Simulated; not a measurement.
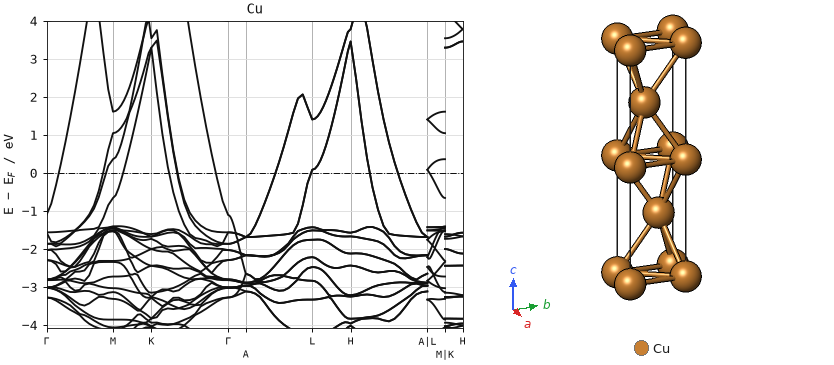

What does this figure show?

Band structure of Cu, space group P6_3/mmc, 4 atoms in the cell (a = 2.531 Å, c = 8.262 Å (hexagonal axes)), beside the structure. Computed with an electronic-structure code: PBEsol, JTH PAW, no spin polarisation, no spin-orbit coupling, 12×12×4 k mesh, 1350 eV cutoff, Fermi-Dirac smearing of 0.05 eV. Energies are counted from the Fermi level.

A metal: 4 bands cross the Fermi level along this path. At K the nearest levels lie 1.61 eV below and 3.30 eV above the Fermi level.

The PAW data sets were made with another functional. This isn't the form of Cu at room conditions, which is fcc.

Time and hardware: the PBEsol band structure behind this needed 18 s (wall time) on 2 threads of Intel Xeon 6975P-C (Granite Rapids). Shared host; development build.
